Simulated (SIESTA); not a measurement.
# Li₂Se: 7 runs along one coordinate

System: Li₂Se (Fm-3m, 3 atoms in the cell).
Method: Kohn-Sham DFT of a periodic cell, PBE, PseudoDojo 0.4 standard, converted to PSML, no spin polarisation (SIESTA 5.4.2).

The 7 runs differ only in the geometry, by an even scaling of the cell at fixed fractional positions. The structure derives from an entry of the Crystallography Open Database.

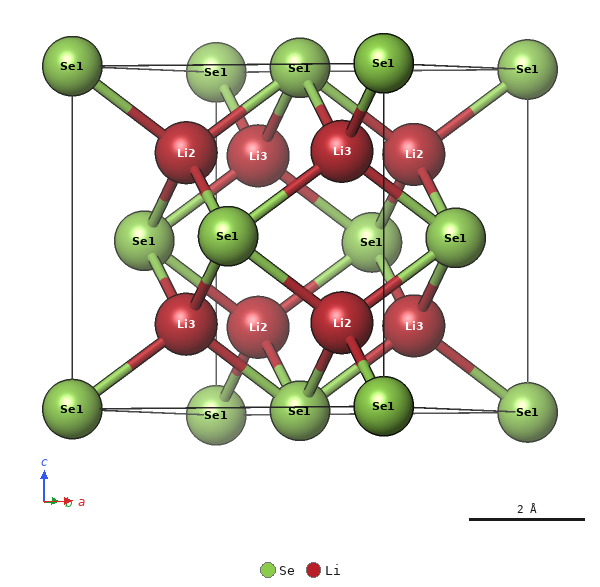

Figure 1. The structure of run 4 (ball-and-stick view of the cell 4 times as large as that of the calculation, set on its symmetry axes, seen at an oblique angle; atoms are numbered from 1 in the order of the input). An atom can appear more than once, as a periodic image.

### Input of run 4
```
SystemName                      Li2Se
SystemLabel                     Li2Se
NumberOfSpecies                 2
NumberOfAtoms                   3
%block ChemicalSpeciesLabel
  1  34 Se
  2   3 Li
%endblock ChemicalSpeciesLabel

LatticeConstant                 1.0 Ang
%block LatticeVectors
     0.0000000000     3.0025000000     3.0025000000
     3.0025000000     0.0000000000     3.0025000000
     3.0025000000     3.0025000000     0.0000000000
%endblock LatticeVectors
AtomicCoordinatesFormat         Fractional
%block AtomicCoordinatesAndAtomicSpecies
     0.0000000000     0.0000000000     0.0000000000  1  Se
     0.7500000000     0.7500000000     0.7500000000  2  Li
     0.2500000000     0.2500000000     0.2500000000  2  Li
%endblock AtomicCoordinatesAndAtomicSpecies

%block kgrid.MonkhorstPack
    8   0   0  0.0
    0   8   0  0.0
    0   0   8  0.0
%endblock kgrid.MonkhorstPack
XC.Functional                   GGA
XC.Authors                      PBE
PAO.BasisSize                   DZP
PAO.EnergyShift                 0.003 Ry
Mesh.Cutoff                     800 Ry
OccupationFunction              FD
ElectronicTemperature           0.05 eV
MaxSCFIterations                120
SCF.MustConverge                false
SCF.Mixer.Method                Pulay
SCF.Mixer.Weight                0.25
SCF.Mixer.History               8
SCF.DM.Tolerance                5.0e-05
SCF.H.Tolerance                 1.0e-03 eV
WriteForces                     true
Charge.Mulliken                 end
Charge.Hirshfeld                end
Charge.Voronoi                  end
SaveRho                         true
SaveElectrostaticPotential      true
%block PAO.PolarizationScheme
  Li non-perturbative
%endblock PAO.PolarizationScheme
%block PAO.Basis
  Se 4
  n=4 0 2
    5.139 0.000
  n=4 1 2
    6.735 0.000
  n=3 2 2
    2.657 0.000
  n=4 2 1
    6.735
  Li 3
  n=1 0 2
    2.782 0.000
  n=2 0 2
    9.500 0.000
  n=2 1 1
    9.500
%endblock PAO.Basis
```

Command:
```bash
siesta Li2Se.fdf > Li2Se.out 2>&1
```

Run 6 has the same physical settings and fractional positions; its lattice vectors (Å) are:
```
   0.000000    3.042011    3.042011
   3.042011    0.000000    3.042011
   3.042011    3.042011    0.000000
```

### Results, with one run withheld

| run | volume per atom (Å³) | free energy per atom, from the lowest run given (meV) | pressure (GPa) | gap on the mesh (eV) |
| --- | --- | --- | --- | --- |
| 1 | 16.962 | 11.34 | 2.89 | 3.08 |
| 2 | 17.323 | 5.76 | 2.05 | 3.09 |
| 3 | 17.684 | 2.14 | 1.18 | 3.10 |
| 4 | 18.045 | 0.35 | 0.44 | 3.11 |
| 5 | 18.406 | 0.00 | −0.12 | 3.11 |
| 6 | 18.767 | ? | ? | ? |
| 7 | 19.128 | 3.53 | −1.29 | 3.13 |

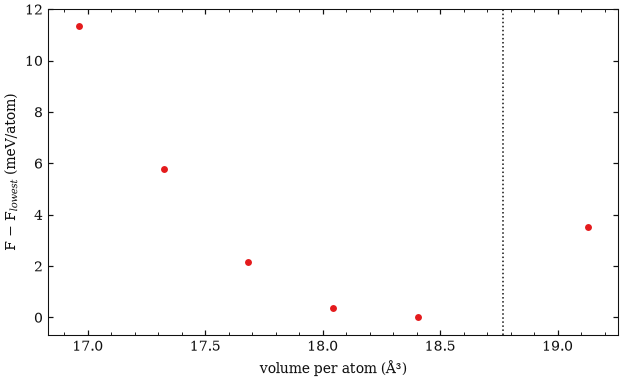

Figure 2. Free energy per atom of the runs given; the dotted line marks run 6.

What should run 6 give?

A cubic polynomial in V^(−2/3) (the Birch–Murnaghan form), fitted to the 6 runs given, misses them by at most 0.04 meV per atom. With x = V^(−2/3) − 0.14613 Å⁻², it reads F = 0.8451 + 851.83 x + 2.0507e+05 x² + 4.6646e+05 x³ (meV per atom). At run 6 it gives 1.15 meV per atom, and the run itself gives 0.91. The slope of the fit gives a pressure −dF/dV of −0.79 GPa there, and the run prints −0.69 GPa. The two needn't agree exactly: the fit is approximate, and the printed stress carries an error of its own. The fit has its minimum at 18.293 Å³ per atom, where V d²F/dV² gives 32.7 GPa: the bulk modulus at this level, since symmetry fixes the shape and the positions. The gap on the mesh goes, without turning, from 3.08 eV in run 1 to 3.13 eV in run 7; run 6 has 3.12 eV. These are gaps of this functional on this mesh, which can miss the band edges; they aren't the measured gap.

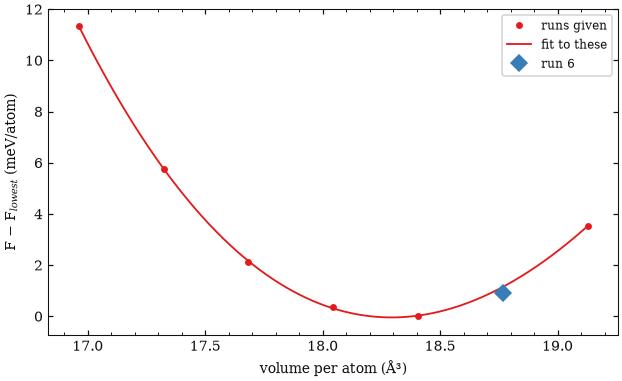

Figure 3. The fit and the withheld run.

### Some lines of the output (run 6)
```
[...]
outcell: Cell volume (Ang**3)        :     56.3005
stepf: Fermi-Dirac step function
siesta: Etot    =     -3694.151545
siesta: FreeEng =     -3694.151545
        iscf     Eharris(eV)        E_KS(eV)     FreeEng(eV)     dDmax    Ef(eV) dHmax(eV)
siesta: E_KS(eV) =            -3694.2006
siesta: E_KS - E_eggbox =     -3694.2006
siesta: Etot    =     -3694.200573
siesta: FreeEng =     -3694.200573
siesta:         Fermi =      -6.760508
siesta: Cell volume =         56.300517 Ang**3
    Orbital volume contribution        =           3.934856 eV
```

Notes: Points of doubt noted for this run: mulliken charges mean little with such far-reaching orbitals. With a small basis of atomic orbitals these values can differ much from converged plane-wave results.

Timing: 7 timed runs behind this (PBE single point; inputs of 3 atoms) needed 39 to 45 s of wall time each (median 44 s), on one thread of Arm Neoverse V1. Launch command of the longest: `siesta < Li2Se.fdf > Li2Se.out 2>&1`. The hosts were shared with other jobs, which can slow a run.
